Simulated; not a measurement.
# Run report: Sr2GaSbO6, single-point calculation

System: Sr2GaSbO6 (I4/m, 10 atoms in the cell).
Method: DFT PBE, scalar-relativistic, plane waves, PAW, no spin polarisation.

The structure derives from a Materials Project entry. It belongs to a series of runs on one base structure; here: structure listed in a database for this formula (I4/m, No. 87). Figures and captions count atoms from 1; the log counts them from 0 in places.

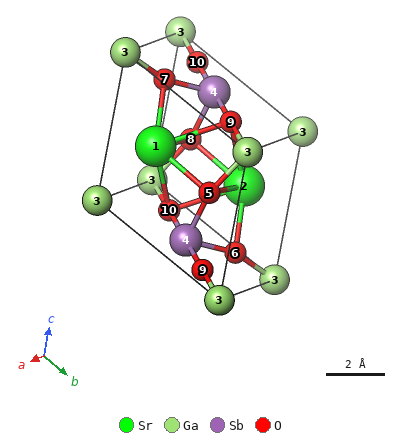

**Figure 1.** The structure (ball-and-stick view of the cell of the calculation, seen slightly off an axis; atoms are numbered from 1 in the order of the input). An atom can appear more than once, as a periodic image.

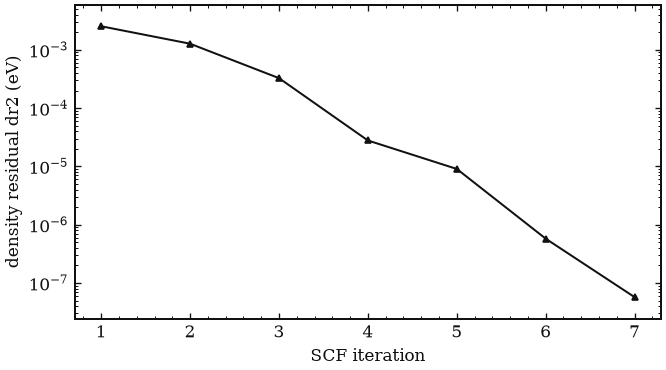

**Figure 2.** Convergence of the self-consistent field: density residual dr2 against the SCF iteration. The residual falls at every step.

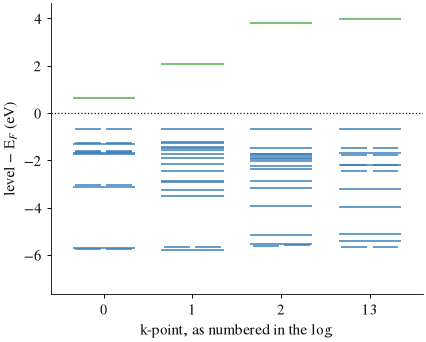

**Figure 3.** Kohn–Sham levels near the Fermi level (dotted) at the few k-points that the log prints; levels within 0.02 eV of each other stand side by side. Among these points the highest filled and lowest empty levels are 1.32 eV apart, which is the gap on the mesh.

The input that produced these results follows, with the program's output.

The input:
```yaml
crystal:
  lattice:
    - [-2.797294, 2.797294, 4.052986]
    - [2.797294, -2.797294, 4.052986]
    - [2.797294, 2.797294, -4.052986]
  atoms:
    - { symbol: Sr, position: [0.75, 0.25, 0.5] }
    - { symbol: Sr, position: [0.25, 0.75, 0.5] }
    - { symbol: Ga, position: [0.0, 0.0, 0.0] }
    - { symbol: Sb, position: [0.5, 0.5, 0.0] }
    - { symbol: O, position: [0.791948, 0.708613, 0.500561] }
    - { symbol: O, position: [0.291387, 0.791948, 0.083335] }
    - { symbol: O, position: [0.708613, 0.208052, 0.916665] }
    - { symbol: O, position: [0.208052, 0.291387, 0.499439] }
    - { symbol: O, position: [0.747908, 0.747908, 0.0] }
    - { symbol: O, position: [0.252092, 0.252092, 0.0] }
basis:
  ecutwfc: 420
kpoints:
  mp_grid: { grid: [4, 4, 4] }
hamiltonian:
  xc: pbe
scf:
  occupations: { method: gaussian, width: 0.1 }
  lower_state_search: "off"
output:
  forces: true
  stress: true
  eigenvalues: true
```

Run as:
```bash
dft run input.yaml --threads 1 --pin off --max-ram 2560MiB --backend cpu --events-out ev --progress --plain --runs-dir out
```

Output:
```
Engine: dft, aarch64-unknown-linux-gnu
Pseudopotentials: kind: paw
Pseudopotential: Sr, paw, valence charge 10, recommended cutoff 420 eV (normal), Sr.paw
Pseudopotential: Ga, paw, valence charge 13, recommended cutoff 420 eV (normal), Ga.paw
Pseudopotential: Sb, paw, valence charge 15, recommended cutoff 420 eV (normal), Sb.paw
Pseudopotential: O, paw, valence charge 6, recommended cutoff 420 eV (normal), O.paw
Functional definition: PBE
  parameter kappa = 0.804
  parameter beta = 0.06672455060314922
  exchange = pbe_x(kappa = kappa, mu = beta*pi^2/3)
  correlation = pbe_c(beta = beta)
Crystal: 10 atoms, lattice volume = 126.856 Å³
Basis set: ecut = 420 eV, 2469 PW (Γ), exchange–correlation on 80×80×80 points (8 copies of the dense FFT grid, shifted against one another)
Bands: 52, of which v1, the nominal top of the filled ones, is band 42 counted from 1 (41 counted from 0)
Symmetry: 8 space group operations
Space group: I4/m (ITA 87), of the structure as read, at distance tolerance 5.0e-5 Å
k-points: 14 of 64
Non-local potential: Sr, projectors of the file, l = 0: 3, l = 1: 2, l = 2: 2
Non-local potential: Ga, projectors of the file, l = 0: 2, l = 1: 2, l = 2: 3, l = 3: 1
Non-local potential: Sb, projectors of the file, l = 0: 2, l = 1: 2, l = 2: 2, l = 3: 2
Non-local potential: O, projectors of the file, l = 0: 2, l = 1: 2, l = 2: 1
PAW form: soft (Blöchl's): semilocal exchange-correlation on the pseudo side does not see the compensation charge
PAW one-centre angular grid: Sr, 110 points (default); XC on 64 Gauss nodes
PAW one-centre angular grid: Ga, 590 points (default); XC on 64 Gauss nodes
PAW one-centre angular grid: Sb, 590 points (default); XC on 64 Gauss nodes
PAW one-centre angular grid: O, 110 points (default); XC on 64 Gauss nodes
Initial density: superposition of atomic densities (neutral atoms: chi_scale 0, normalization atom), corrected by the library's trained network
Initial wavefunctions: pseudopotential atomic-orbital guess
Functional: x = pbe(κ = 0.804, μ = 0.2195149727645171), c = pbe(β = 0.06672455060314922)
SCF iter   1: F=—  HF=-20767.508819 eV  |F-HF|=—  |Δ(HF+E_count)|=         —  Δρ=1.44e-3  dr2=2.53e-3  ethr=1.77e-3  ⟨swp⟩=8.3  Hψ=3623  notcnv=0  defer=18
preconditioner: auto → Resta (q_TF=auto, 2.547 Å⁻¹)  ε∞=3.6  [insulator: Δε(μ)=1.338 eV  Ē_g=18.233 eV  σ=0.100 eV  W_gap=1.00  n_scr=26 (ndim 8)  ℏωp=29.5 eV  f_vac=0.001  D(μ)=0.00/eV (n_scr^D=0)  ε∞_Penn≈3.6]
SCF iter   2: F=—  HF=-20767.512500 eV  |F-HF|=—  |Δ(HF+E_count)|=   3.68e-3  Δρ=9.64e-4  dr2=1.27e-3  ethr=3.01e-6  ⟨swp⟩=3.0  Hψ=1513  notcnv=0  defer=25
SCF iter   3: F=—  HF=-20767.512435 eV  |F-HF|=—  |Δ(HF+E_count)|=   6.56e-5  Δρ=4.02e-4  dr2=3.26e-4  ethr=1.51e-6  ⟨swp⟩=2.0  Hψ=894  notcnv=0  defer=5
automatic band count: iteration 3 solves 49 bands in place of 52: the levels show a gap, and the empty bands left out lie too high to hold charge; the band table lists the bands solved (type scf.n_extra_bands for more)
SCF iter   4: F=—  HF=-20767.512470 eV  |F-HF|=—  |Δ(HF+E_count)|=   3.56e-5  Δρ=1.86e-4  dr2=2.78e-5  ethr=3.88e-7  ⟨swp⟩=2.0  Hψ=1225  notcnv=0  defer=5
SCF iter   5: F=—  HF=-20767.512462 eV  |F-HF|=—  |Δ(HF+E_count)|=   8.46e-6  Δρ=8.72e-5  dr2=9.03e-6  ethr=3.30e-8  ⟨swp⟩=2.0  Hψ=1225  notcnv=0  defer=5
SCF iter   6: F=—  HF=-20767.512460 eV  |F-HF|=—  |Δ(HF+E_count)|=   1.93e-6  Δρ=1.88e-5  dr2=5.75e-7  ethr=1.08e-8  ⟨swp⟩=2.0  Hψ=968  notcnv=0  defer=5
SCF iter   7: F=-20767.512460 eV  HF=-20767.512460 eV  |F-HF|=1.36e-8  |Δ(HF+E_count)|=   8.79e-8  Δρ=5.93e-6  dr2=5.71e-8  ethr=1.19e-10  ⟨swp⟩=10.6  Hψ=3748  notcnv=0
SCF 1 converged in 7 iterations: F = -20767.512460 eV  dr2 = 5.71e-8
  greatest PAW one-centre occupation: 0.997 electrons in one spin orbital (limit 2), on the Ga atom at site 2 (counted from 0), in its partial waves of l = 2
SCF converged after 7 iterations
Free energy (F): -20767.512460 eV
Harris-Foulkes:  -20767.512460 eV  (|F-HF|=1.36e-8)
Internal energy: -20767.512460 eV  (E = F + TS)
E sigma→0 (E₀):  -20767.512460 eV
Fermi energy:    9.936519 eV
--- Per-component energies (eV) ---
  E_band       = -226.214158
  E_kinetic    = 1872.984413
  E_local      = -6378.527271  (includes V_loc(G=0)·N_el)
  E_nonlocal   = 1497.735198
  E_hartree    = 2532.727421
  E_xc         = -998.646615
  E_vxc        = -1046.781040  (∫ρ·V_xc dr)
  E_paw        = -12923.187654  (= ΣΔE_a)
  E_vpaw       = -1237.099264  (= ΣTr[D̂ρ^β])
  E_aug_tail   = 0.014404  (compensation charges beyond the density's cutoff)
  E_ewald      = -6370.612356
  E_smearing   = -0.000000  (= −TS)
  E_closure    = -0.000000  (closes the sum)
  Σ components = -20767.512460   (vs F -20767.512460, Δ=0.00e0)
--- Forces (eV/Å), atoms counted from 1 ---
  atom   1  Sr    -0.00000000     0.00000000     0.00000000
  atom   2  Sr     0.00000000     0.00000000     0.00000000
  atom   3  Ga     0.00000000    -0.00000000    -0.00000000
  atom   4  Sb    -0.00000000    -0.00000000    -0.00000000
  atom   5  O     -0.00047191     0.03275936    -0.00000000
  atom   6  O      0.03275936     0.00047191     0.00000000
  atom   7  O     -0.03275936    -0.00047191     0.00000000
  atom   8  O      0.00047191    -0.03275936    -0.00000000
  atom   9  O     -0.00000000    -0.00000000     0.01410160
  atom  10  O      0.00000000     0.00000000    -0.01410160
  max |Σ_I F_I| component: 6.94e-18 eV/Å
--- Stress (GPa, compression-positive) ---
       -0.213360      -0.000000       0.000000
        0.000000      -0.213360       0.000000
        0.000000       0.000000      -0.269847
  P = ⅓ Tr σ = -0.2322 GPa (-2.322 kbar)
--- Band table (eV; the first three rows and the last of 14) ---
  k-point 0: bands = ["-23.0784", "-23.0281", "-19.2347", "-19.2312", "-19.0542", "-19.0542", "-19.0530", "-9.0411", "-7.4904", "-7.4904", "-7.3687", "-7.0854", "-6.7712", "-5.3393", "-5.3393", "-5.1008", "-5.0483", "-5.0483", "-5.0095", "-3.7012", "-3.7012", "-3.6860", "-3.4318", "-3.3271", "-0.1881", "4.2126", "4.2126", "4.2473", "6.7998", "6.8965", "6.8965", "8.1912", "8.2550", "8.2919", "8.2919", "8.3271", "8.3357", "8.6374", "8.6790", "8.6790", "9.2702", "9.2702", "10.5889", "14.8634", "15.0585", "15.1920", "15.1920", "15.4767", "16.6808"]
  k-point 1: bands = ["-23.0686", "-23.0360", "-19.2349", "-19.2312", "-19.0541", "-19.0536", "-19.0529", "-8.9576", "-7.7592", "-7.6296", "-7.5358", "-7.0926", "-6.7724", "-5.1846", "-5.0966", "-5.0733", "-5.0349", "-4.8953", "-4.8127", "-3.7106", "-3.7046", "-3.6929", "-3.5752", "-3.4033", "0.5718", "4.1672", "4.2906", "4.2964", "6.4408", "6.6994", "7.0137", "7.0485", "7.4710", "7.7612", "8.0386", "8.1931", "8.3569", "8.4439", "8.5154", "8.6599", "8.7066", "9.2704", "12.0034", "15.6636", "15.8965", "15.9155", "15.9330", "16.6622", "17.3788"]
  k-point 2: bands = ["-23.0588", "-23.0439", "-19.2352", "-19.2312", "-19.0539", "-19.0530", "-19.0527", "-8.9004", "-7.8743", "-7.6760", "-7.5052", "-7.4953", "-6.7451", "-5.0485", "-5.0200", "-5.0164", "-4.8745", "-4.7200", "-4.6850", "-3.7871", "-3.7229", "-3.7098", "-3.6902", "-3.4119", "1.8064", "4.3280", "4.3461", "4.4184", "4.7957", "5.9998", "6.7833", "7.0844", "7.5589", "7.6777", "7.8936", "7.9982", "8.0557", "8.1118", "8.1903", "8.2193", "8.4570", "9.2561", "13.7508", "16.5695", "16.5784", "16.7765", "17.1075", "17.2753", "17.3316"]
  k-point 13: bands = ["-23.0608", "-23.0423", "-19.2340", "-19.2321", "-19.0539", "-19.0539", "-19.0521", "-9.0003", "-7.7227", "-7.7227", "-7.4066", "-7.3774", "-6.8289", "-5.0719", "-5.0719", "-4.9969", "-4.9107", "-4.9107", "-4.6093", "-3.7961", "-3.7116", "-3.7116", "-3.7054", "-3.3816", "1.7802", "4.2609", "4.2609", "4.5433", "4.8440", "5.9623", "6.7334", "7.4666", "7.4666", "7.7185", "7.7185", "7.7399", "8.1538", "8.1538", "8.2624", "8.4625", "8.4625", "9.2396", "13.9202", "16.2587", "16.3574", "16.5511", "17.4880", "17.5029", "17.5673"]
```

Key numbers:

- outcome: converged
- space group (tolerance 0.01 Å): I4/m (87)
- electrons treated: 84
- free energy: −20767.5125 eV
- Fermi energy: 9.937 eV
- gap on the k-point mesh: 1.32 eV
- pressure: −0.23 GPa
- largest force (length of the vector): 0.033 eV/Å
- hardware: 1 thread of Arm Neoverse V2, 24 GiB of memory available, shared host
- wall time: 6.2 s
- peak memory: 0.42 GiB
